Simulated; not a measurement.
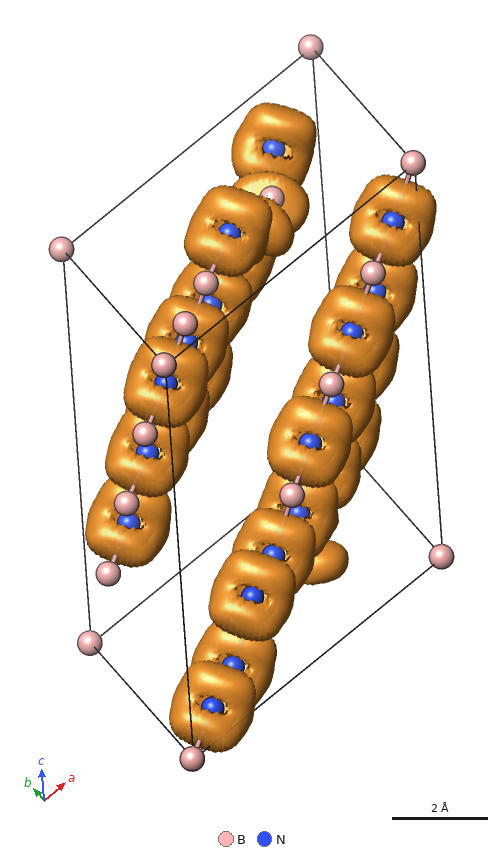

Figure 1: B$_{25}$N$_{23}$ (cell with a defect). Isosurface of the ELF at 0.75 (orange), seen slightly off an axis. Core shells and regions of very low density are left out. Sticks mark near contacts.

Level of theory: DFT PBE+D3(BJ), scalar-relativistic, plane waves, PAW.

In a PAW calculation such maps are meaningful between the atoms, not at the nuclei.

```
CELL_PARAMETERS angstrom
6.26528 -3.61726 3.29488
2.50611 -7.23453 -3.29488
7.51834 1.44691 -3.29488
ATOMIC_POSITIONS crystal
B 0.49139 0.13043 0.38043
B 0.32776 0.91985 0.41948
B 0.32776 0.16948 0.16985
B 0.65761 0.09235 0.58758
B 0.16224 0.96094 0.21094
B 0.50278 0.87308 0.62308
B 0.99562 0.75292 0.25261
B 0.32520 0.66974 0.66680
B 0.82991 0.54437 0.29885
B 0.65761 0.33758 0.34235
B 0.82991 0.04885 0.79437
B 0.70250 0.82776 0.80554
B 0.16115 0.71175 0.45983
B 0.51870 0.60164 0.85164
B 0.99512 0.50390 0.50428
B 0.32520 0.41680 0.91974
B 0.82456 0.29834 0.54834
B 0.99562 0.00261 0.00292
B 0.83876 0.78832 0.03832
B 0.70250 0.55554 0.07776
B 0.16169 0.46112 0.71112
B 0.50278 0.37308 0.12308
B 0.99512 0.25428 0.75390
B 0.16115 0.20983 0.96175
B 0.67732 0.63887 0.88887
N 0.44410 0.46568 0.96909
N 0.44410 0.71909 0.71568
N 0.78692 0.63302 0.14070
N 0.26974 0.51731 0.76731
N 0.61546 0.42422 0.18372
N 0.10731 0.30807 0.80841
N 0.43841 0.22588 0.22572
N 0.93884 0.10360 0.85178
N 0.78692 0.89070 0.88302
N 0.93884 0.60178 0.35360
N 0.76844 0.39495 0.39702
N 0.26926 0.26582 0.01871
N 0.59607 0.19001 0.44001
N 0.10642 0.05741 0.05861
N 0.43841 0.97572 0.47588
N 0.94063 0.84937 0.09937
N 0.10731 0.55841 0.55807
N 0.93855 0.35198 0.60198
N 0.76844 0.14702 0.64495
N 0.27260 0.01687 0.26687
N 0.61546 0.93372 0.67422
N 0.10642 0.80861 0.30741
N 0.26926 0.76871 0.51582
```

Describe the localisation domains.

Answer. The ELF exceeds this value in three regions between bonded B–B atoms (shared pairs) and 23 regions on N in which the atom's valence shell and bonds are merged, counted in one cell of 48 atoms. Any copies at cell faces, edges or corners count once.

Values along the shortest contacts:
B–N (1.43 Å): the ELF peaks at about 0.95 between the atoms (a shared but strongly polarised pair). B–B (1.60 Å): the ELF peaks at about 1 between the atoms (a covalent bond).

Run time: a run of the PBE+D3(BJ) relaxation behind this (48 atoms in its input) took 94 s of wall time on 4 threads of Arm Neoverse V1, with a peak memory of 1.2 GiB. Launch command: `dft run input.yaml --threads 4 --pin off --max-ram 6144MiB --backend cpu --events-out ev --progress --plain --runs-dir out`. The host was shared with other jobs. The program was a development build.
